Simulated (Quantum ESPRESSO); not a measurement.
**TiTe$_{2}$: geometry relaxation (part 1 of 3)**

System: TiTe$_{2}$ (P1, 3 atoms in the cell).
Method: Kohn-Sham DFT of a periodic cell, BLYP with D3M, GBRV 1.5 LDA, no spin polarisation (Quantum ESPRESSO 7.5).

The structure derives from an entry of the Crystallography Open Database.

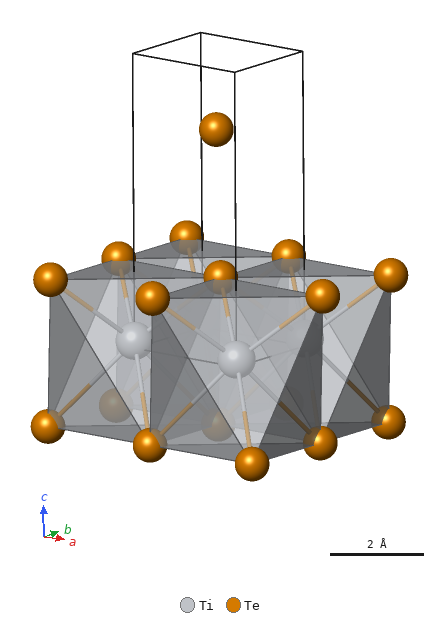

Figure 1. The input geometry (polyhedral view of the cell of the calculation, seen slightly off an axis; polyhedra are completed across the faces of the cell). An atom can appear more than once, as a periodic image.

Input file
```
&CONTROL
  calculation = 'relax'
  prefix = 'pwscf'
  outdir = './tmp'
  pseudo_dir = './pseudo'
  tprnfor = .true.
  disk_io = 'low'
  nstep = 40
  forc_conv_thr = 0.0004
  etot_conv_thr = 1d-05
/
&SYSTEM
  ibrav = 0
  A = 3.69858855
  nat = 3
  ntyp = 2
  ecutwfc = 45
  ecutrho = 360
  nbnd = 19
  input_dft = 'blyp'
  occupations = 'smearing'
  smearing = 'fd'
  degauss = 0.00734986
  vdw_corr = 'grimme-d3'
  dftd3_version = 5
/
&ELECTRONS
  conv_thr = 6d-10
  electron_maxstep = 120
  mixing_beta = 0.9
  startingwfc = 'atomic'
/
&IONS
  ion_dynamics = 'bfgs'
/
ATOMIC_SPECIES
Ti    47.8670 ti_lda_v1.4.uspp.F.UPF
Te   127.6000 te_lda_v1.uspp.F.UPF
CELL_PARAMETERS alat
   0.9999591331   -0.0088857329    0.0016667710
  -0.5076748372    0.8830193210   -0.0083053115
   0.0028675317   -0.0148434380    1.7402867913
ATOMIC_POSITIONS alat
Ti    -0.0001166177    0.0012094700    0.0441494195
Te     0.4822300036    0.2674878437    0.4482883832
Te     0.0130384417    0.5905928364    1.2412104481
K_POINTS automatic
6 6 3 0 0 0
```

Launched with:
```bash
OMP_NUM_THREADS=1 pw.x -in pw.in > pw.out
```

The program's output
```
This program is part of the open-source Quantum ESPRESSO suite
     for quantum simulation of materials; please cite
         "P. Giannozzi et al., J. Phys.:Condens. Matter 21 395502 (2009);
         "P. Giannozzi et al., J. Phys.:Condens. Matter 29 465901 (2017);
         "P. Giannozzi et al., J. Chem. Phys. 152 154105 (2020);
          URL
     in publications or presentations arising from this work. More details at

     IMPORTANT: XC functional enforced from input :
     Exchange-correlation= BLYP
                           (   1   3   1   3   0   0   0)
     Any further DFT definition will be discarded
     Please, verify this is what you really want

     G-vector sticks info
     --------------------
     sticks:   dense  smooth     PW     G-vecs:    dense   smooth      PW
     Sum        1235     609    199                60203    21231    3905

     Using Slab Decomposition

     bravais-lattice index     =            0
     lattice parameter (alat)  =       6.9893  a.u.
     unit-cell volume          =     521.9404 (a.u.)^3
     number of atoms/cell      =            3
     number of atomic types    =            2
     number of electrons       =        24.00
     number of Kohn-Sham states=           19
     kinetic-energy cutoff     =      45.0000  Ry
     charge density cutoff     =     360.0000  Ry
     scf convergence threshold =      6.0E-10
     mixing beta               =       0.9000
     number of iterations used =            8  plain     mixing
     energy convergence thresh.=      1.0E-05
     force convergence thresh. =      4.0E-04
     Exchange-correlation= BLYP
                           (   1   3   1   3   0   0   0)
     nstep                     =           40

     celldm(1)=   6.989319  celldm(2)=   0.000000  celldm(3)=   0.000000
     celldm(4)=   0.000000  celldm(5)=   0.000000  celldm(6)=   0.000000

     crystal axes: (cart. coord. in units of alat)
               a(1) = (   0.999959  -0.008886   0.001667 )
               a(2) = (  -0.507675   0.883019  -0.008305 )
               a(3) = (   0.002868  -0.014843   1.740287 )

     reciprocal axes: (cart. coord. in units 2 pi/alat)
               b(1) = (  1.005171  0.577934  0.003273 )
               b(2) = (  0.010100  1.138376  0.009693 )
               b(3) = ( -0.000915  0.004879  0.574661 )

     PseudoPot. # 1 for Ti read from file:
     ti_lda_v1.4.uspp.F.UPF
     Pseudo is Ultrasoft + core correction, Zval = 12.0
     Generated by new atomic code, or converted to UPF format
     Using radial grid of  851 points,  6 beta functions with:
                l(1) =   0
                l(2) =   0
                l(3) =   1
                l(4) =   1
                l(5) =   2
                l(6) =   2
     Q(r) pseudized with  6 coefficients,  rinner =    1.000   1.000   1.000
                                                       1.000   1.000

     PseudoPot. # 2 for Te read from file:
     te_lda_v1.uspp.F.UPF
     Pseudo is Ultrasoft + core correction, Zval =  6.0
     Generated by new atomic code, or converted to UPF format
     Using radial grid of  891 points,  5 beta functions with:
                l(1) =   0
                l(2) =   0
                l(3) =   1
                l(4) =   1
                l(5) =   2
     Q(r) pseudized with  6 coefficients,  rinner =    1.800   1.800   1.800
                                                       1.800   1.800

     atomic species   valence    mass     pseudopotential
     Ti               12.00    47.86700     Ti( 1.00)
     Te                6.00   127.60000     Te( 1.00)

     No symmetry found

   Cartesian axes

     site n.     atom                  positions (alat units)
         1        Ti     tau(   1) = (  -0.0001166   0.0012095   0.0441494  )
         2        Te     tau(   2) = (   0.4822300   0.2674878   0.4482884  )
         3        Te     tau(   3) = (   0.0130384   0.5905928   1.2412104  )

     --------------------------------------------
     DFT-D3 Dispersion Correction (3-body terms):
     --------------------------------------------
       Reference C6 values for interpolation:

         atom   Coordination number   C6
         Ti         0.000          2723.84
         Ti         1.830           604.00
         Ti         3.868           643.18
         Te         0.000           851.07
         Te         0.981           850.20
         Te         1.964           837.16

       Values used:

         atom   Coordination number  R0_AB[au]  C6      C8
         Ti         6.302            3.557    643.18  76289.64
         Te         4.404            3.676    837.16  84978.05
         Te         4.035            3.676    837.16  84978.05

         Molecular C6 ( Ry / a.u.^6 ) =      6908.82

     number of k points=    56  Fermi-Dirac smearing, width (Ry)=  0.0073
                       cart. coord. in units 2pi/alat
        k(    1) = (   0.0000000   0.0000000   0.0000000), wk =   0.0185185
        k(    2) = (  -0.0003048   0.0016264   0.1915537), wk =   0.0370370
        k(    3) = (   0.0016833   0.1897293   0.0016155), wk =   0.0370370
        k(    4) = (   0.0013784   0.1913557   0.1931692), wk =   0.0370370
        k(    5) = (   0.0019881   0.1881029  -0.1899382), wk =   0.0370370
        k(    6) = (   0.0033665   0.3794586   0.0032310), wk =   0.0370370
        k(    7) = (   0.0030617   0.3810850   0.1947847), wk =   0.0370370
        k(    8) = (   0.0036714   0.3778322  -0.1883227), wk =   0.0370370
        k(    9) = (  -0.0050498  -0.5691879  -0.0048465), wk =   0.0185185
        k(   10) = (  -0.0053546  -0.5675615   0.1867072), wk =   0.0370370
        k(   11) = (   0.1675285   0.0963224   0.0005455), wk =   0.0370370
        k(   12) = (   0.1672237   0.0979488   0.1920992), wk =   0.0370370
        k(   13) = (   0.1678333   0.0946960  -0.1910082), wk =   0.0370370
        k(   14) = (   0.1692118   0.2860517   0.0021610), wk =   0.0370370
        k(   15) = (   0.1689069   0.2876781   0.1937147), wk =   0.0370370
        k(   16) = (   0.1695166   0.2844253  -0.1893927), wk =   0.0370370
        k(   17) = (   0.1708950   0.4757810   0.0037765), wk =   0.0370370
        k(   18) = (   0.1705902   0.4774074   0.1953302), wk =   0.0370370
        k(   19) = (   0.1711999   0.4741546  -0.1877772), wk =   0.0370370
        k(   20) = (   0.1624787  -0.4728655  -0.0043009), wk =   0.0370370
        k(   21) = (   0.1621739  -0.4712391   0.1872527), wk =   0.0370370
        k(   22) = (   0.1627836  -0.4744919  -0.1958546), wk =   0.0370370
        k(   23) = (   0.1641620  -0.2831362  -0.0026855), wk =   0.0370370
        k(   24) = (   0.1638571  -0.2815098   0.1888682), wk =   0.0370370
        k(   25) = (   0.1644668  -0.2847626  -0.1942391), wk =   0.0370370
        k(   26) = (   0.1658452  -0.0934069  -0.0010700), wk =   0.0370370
        k(   27) = (   0.1655404  -0.0917805   0.1904837), wk =   0.0370370
        k(   28) = (   0.1661501  -0.0950333  -0.1926237), wk =   0.0370370
        k(   29) = (   0.3350570   0.1926448   0.0010910), wk =   0.0370370
        k(   30) = (   0.3347522   0.1942712   0.1926447), wk =   0.0370370
        k(   31) = (   0.3353618   0.1910184  -0.1904626), wk =   0.0370370
        k(   32) = (   0.3367403   0.3823741   0.0027065), wk =   0.0370370
        k(   33) = (   0.3364354   0.3840005   0.1942602), wk =   0.0370370
        k(   34) = (   0.3370451   0.3807477  -0.1888472), wk =   0.0370370
        k(   35) = (   0.3384235   0.5721034   0.0043220), wk =   0.0370370
        k(   36) = (   0.3381187   0.5737298   0.1958757), wk =   0.0370370
        k(   37) = (   0.3387284   0.5704770  -0.1872317), wk =   0.0370370
        k(   38) = (   0.3300072  -0.3765431  -0.0037554), wk =   0.0370370
        k(   39) = (   0.3297024  -0.3749167   0.1877983), wk =   0.0370370
        k(   40) = (   0.3303121  -0.3781695  -0.1953091), wk =   0.0370370
        k(   41) = (   0.3316905  -0.1868138  -0.0021399), wk =   0.0370370
        k(   42) = (   0.3313856  -0.1851874   0.1894138), wk =   0.0370370
        k(   43) = (   0.3319953  -0.1884402  -0.1936936), wk =   0.0370370
        k(   44) = (   0.3333737   0.0029155  -0.0005244), wk =   0.0370370
        k(   45) = (   0.3330689   0.0045419   0.1910292), wk =   0.0370370
        k(   46) = (   0.3336786   0.0012891  -0.1920781), wk =   0.0370370
        k(   47) = (  -0.5025855  -0.2889672  -0.0016366), wk =   0.0185185
        k(   48) = (  -0.5028903  -0.2873408   0.1899171), wk =   0.0370370
        k(   49) = (  -0.5009022  -0.0992379  -0.0000211), wk =   0.0370370
        k(   50) = (  -0.5012071  -0.0976115   0.1915326), wk =   0.0370370
        k(   51) = (  -0.5005974  -0.1008643  -0.1915748), wk =   0.0370370
        k(   52) = (  -0.4992190   0.0904914   0.0015944), wk =   0.0370370
        k(   53) = (  -0.4995238   0.0921178   0.1931481), wk =   0.0370370
        k(   54) = (  -0.4989141   0.0888650  -0.1899593), wk =   0.0370370
        k(   55) = (  -0.5076353  -0.8581551  -0.0064830), wk =   0.0185185
        k(   56) = (  -0.5079401  -0.8565286   0.1850707), wk =   0.0370370

     Dense  grid:    60203 G-vectors     FFT dimensions: (  45,  45,  75)

     Smooth grid:    21231 G-vectors     FFT dimensions: (  30,  32,  54)

     Check: negative core charge=   -0.000002

     Initial potential from superposition of free atoms

     starting charge      22.9996, renormalised to      24.0000

     negative rho (up, down):  6.285E-04 0.000E+00
     Starting wfcs are   18 atomic +    1 random wfcs

     Self-consistent Calculation

     iteration #  1     ecut=    45.00 Ry     beta= 0.90
     Davidson diagonalization with overlap
     ethr =  1.00E-02,  avg # of iterations =  4.5

     total energy              =    -171.06675360 Ry
     estimated scf accuracy    <       1.90873727 Ry

     iteration #  2     ecut=    45.00 Ry     beta= 0.90
     Davidson diagonalization with overlap
     ethr =  7.95E-03,  avg # of iterations =  5.3

     negative rho (up, down):  1.959E-04 0.000E+00

     total energy              =    -171.50431445 Ry
     estimated scf accuracy    <      17.29468959 Ry

     iteration #  3     ecut=    45.00 Ry     beta= 0.90
     Davidson diagonalization with overlap
     ethr =  7.95E-03,  avg # of iterations =  4.1

     negative rho (up, down):  2.702E-04 0.000E+00

     total energy              =    -172.78340876 Ry
     estimated scf accuracy    <       2.26370547 Ry

     iteration #  4     ecut=    45.00 Ry     beta= 0.90
     Davidson diagonalization with overlap
     ethr =  7.95E-03,  avg # of iterations =  1.8

     negative rho (up, down):  3.988E-04 0.000E+00

     total energy              =    -172.54500324 Ry
     estimated scf accuracy    <       1.39018247 Ry

     iteration #  5     ecut=    45.00 Ry     beta= 0.90
     Davidson diagonalization with overlap
     ethr =  5.79E-03,  avg # of iterations =  3.3

     negative rho (up, down):  4.350E-04 0.000E+00

     total energy              =    -172.64362274 Ry
     estimated scf accuracy    <       0.05101537 Ry

     iteration #  6     ecut=    45.00 Ry     beta= 0.90
     Davidson diagonalization with overlap
     ethr =  2.13E-04,  avg # of iterations =  6.2

     negative rho (up, down):  4.001E-04 0.000E+00

     total energy              =    -172.66047879 Ry
     estimated scf accuracy    <       0.06496687 Ry

     iteration #  7     ecut=    45.00 Ry     beta= 0.90
     Davidson diagonalization with overlap
     ethr =  2.13E-04,  avg # of iterations =  1.5

     negative rho (up, down):  4.136E-04 0.000E+00

     total energy              =    -172.66710154 Ry
     estimated scf accuracy    <       0.00218319 Ry

     iteration #  8     ecut=    45.00 Ry     beta= 0.90
     Davidson diagonalization with overlap
     ethr =  9.10E-06,  avg # of iterations =  5.6

     negative rho (up, down):  4.044E-04 0.000E+00

     total energy              =    -172.66731011 Ry
     estimated scf accuracy    <       0.00585013 Ry

     iteration #  9     ecut=    45.00 Ry     beta= 0.90
     Davidson diagonalization with overlap
     ethr =  9.10E-06,  avg # of iterations =  1.6

     negative rho (up, down):  4.034E-04 0.000E+00

     total energy              =    -172.66783960 Ry
     estimated scf accuracy    <       0.00002467 Ry

     iteration # 10     ecut=    45.00 Ry     beta= 0.90
     Davidson diagonalization with overlap
     ethr =  1.03E-07,  avg # of iterations =  3.7

     negative rho (up, down):  4.043E-04 0.000E+00

     total energy              =    -172.66783496 Ry
     estimated scf accuracy    <       0.00025012 Ry

[... 83 further cycles ...]
     iteration #  7     ecut=    45.00 Ry     beta= 0.90
     Davidson diagonalization with overlap
     ethr =  6.31E-13,  avg # of iterations =  3.1

     negative rho (up, down):  4.230E-04 0.000E+00

     total energy              =    -172.69803141 Ry
     estimated scf accuracy    <          3.3E-11 Ry

     iteration #  8     ecut=    45.00 Ry     beta= 0.90
     Davidson diagonalization with overlap
     ethr =  1.39E-13,  avg # of iterations =  2.0

     negative rho (up, down):  4.230E-04 0.000E+00

     End of self-consistent calculation

          k = 0.0000 0.0000 0.0000 (  2651 PWs)   bands (ev):

   -48.1899 -24.7307 -24.7179 -24.6966  -3.8324  -2.3052   3.5171   7.0595
     7.1773   9.1736   9.1907   9.2706   9.3731   9.8212  10.0360  11.8507
    11.9165  14.3173  15.2237

          k =-0.0003 0.0016 0.1916 (  2671 PWs)   bands (ev):

   -48.1899 -24.7307 -24.7179 -24.6967  -3.5418  -2.7927   4.6196   7.0964
     7.1251   7.2359   9.1777   9.2591   9.6016   9.7508   9.8686  12.1739
    12.3040  14.6411  16.2997

          k = 0.0017 0.1897 0.0016 (  2666 PWs)   bands (ev):

   -48.1890 -24.7419 -24.7201 -24.6954  -3.5300  -2.1543   3.8879   6.4134
     7.1829   7.5075   8.6339   8.9345   9.1418   9.9076  10.1720  11.5811
    11.9097  15.2762  16.1365

          k = 0.0014 0.1914 0.1932 (  2674 PWs)   bands (ev):

   -48.1890 -24.7418 -24.7201 -24.6954  -3.2385  -2.6121   4.8609   6.2843
     7.2773   7.3330   7.6680   8.4641   9.2995  10.0871  10.3241  11.1961
    12.1689  15.7168  16.0334

          k = 0.0020 0.1881-0.1899 (  2681 PWs)   bands (ev):

   -48.1890 -24.7419 -24.7201 -24.6954  -3.2771  -2.5588   4.7450   6.2676
     7.1590   7.2522   7.8950   8.6665   9.2994  10.3198  10.4987  11.2275
    11.6150  14.9975  16.0622

          k = 0.0034 0.3795 0.0032 (  2655 PWs)   bands (ev):

   -48.1872 -24.7652 -24.7249 -24.6913  -2.7515  -1.8561   4.7804   4.9300
     5.6710   7.1586   7.5217   8.0114   8.9634  10.0309  10.1967  11.7203
    12.1450  14.6312  14.9863

          k = 0.0031 0.3811 0.1948 (  2665 PWs)   bands (ev):

   -48.1872 -24.7652 -24.7249 -24.6913  -2.4875  -2.1941   4.6089   5.2019
     6.4430   6.7310   7.0989   8.1139   8.9893  10.1006  10.1449  11.8017
    12.0000  14.0121  15.0004

          k = 0.0037 0.3778-0.1883 (  2665 PWs)   bands (ev):

   -48.1872 -24.7652 -24.7249 -24.6913  -2.6265  -2.0170   4.4808   4.9430
     6.0295   6.9724   8.1021   8.3610   8.7368  10.1588  10.5786  10.9959
    11.5041  13.8185  14.3181

          k =-0.0050-0.5692-0.0048 (  2650 PWs)   bands (ev):

   -48.1863 -24.7770 -24.7275 -24.6889  -2.0965  -1.8401   3.8009   5.1210
     5.9579   6.4523   7.0828   7.8241   8.8822   9.9902  10.3451  11.2370
    12.2499  14.5713  14.7845

          k =-0.0054-0.5676 0.1867 (  2655 PWs)   bands (ev):

   -48.1863 -24.7770 -24.7275 -24.6889  -2.1276  -1.7831   3.7615   4.4263
     6.1377   6.8619   7.5229   8.2525   8.7250   9.9882  10.3420  11.6358
    11.9327  13.1914  14.2019

          k = 0.1675 0.0963 0.0005 (  2665 PWs)   bands (ev):

   -48.1889 -24.7353 -24.7277 -24.6954  -3.5123  -2.1431   3.9071   6.4782
     7.0818   7.6639   8.4548   8.9301   9.1262   9.9155  10.0914  11.6300
    11.8390  15.2495  16.1452

          k = 0.1672 0.0979 0.1921 (  2683 PWs)   bands (ev):

   -48.1889 -24.7353 -24.7277 -24.6954  -3.2404  -2.5720   4.8105   6.3255
     7.0483   7.3088   7.8918   8.5099   9.3260  10.2565  10.5238  11.3187
    11.5120  14.9239  16.0709

          k = 0.1678 0.0947-0.1910 (  2680 PWs)   bands (ev):

   -48.1889 -24.7353 -24.7277 -24.6954  -3.2417  -2.5712   4.8177   6.3217
     7.1638   7.4522   7.7792   8.3001   9.3151  10.0547  10.3601  11.2914
    12.0274  15.5654  15.9788

          k = 0.1692 0.2861 0.0022 (  2662 PWs)   bands (ev):

   -48.1875 -24.7543 -24.7305 -24.6923  -2.9568  -1.9004   4.6015   5.6809
     6.0134   6.8658   7.2547   8.1960   9.2670  10.1596  10.3151  11.0642
    12.1790  15.3026  16.1993

          k = 0.1689 0.2877 0.1937 (  2667 PWs)   bands (ev):

   -48.1875 -24.7543 -24.7305 -24.6923  -2.7160  -2.2339   4.8721   5.6514
     6.3035   6.9773   7.2412   7.6900   9.4366   9.9181  10.4765  11.1008
    11.5616  15.2708  15.7898

          k = 0.1695 0.2844-0.1894 (  2662 PWs)   bands (ev):

   -48.1875 -24.7543 -24.7305 -24.6923  -2.7503  -2.1906   4.8370   5.6104
     6.2615   7.0096   7.3424   7.7155   9.4136   9.9353  10.4447  10.9984
    11.6340  15.3123  15.9046

          k = 0.1709 0.4758 0.0038 (  2649 PWs)   bands (ev):

   -48.1862 -24.7706 -24.7353 -24.6887  -2.1776  -1.7253   4.2962   5.2182
     5.6948   6.3770   6.6486   7.1550   9.6142  10.0897  10.2986  11.0553
    11.5950  13.8829  16.1826

          k = 0.1706 0.4774 0.1953 (  2647 PWs)   bands (ev):
```

The Quantum ESPRESSO run behind this (3 atoms in its input) took 4.4 min (wall time) on one thread of Intel Xeon 6975P-C (Granite Rapids). The host was shared, so the time is rough.
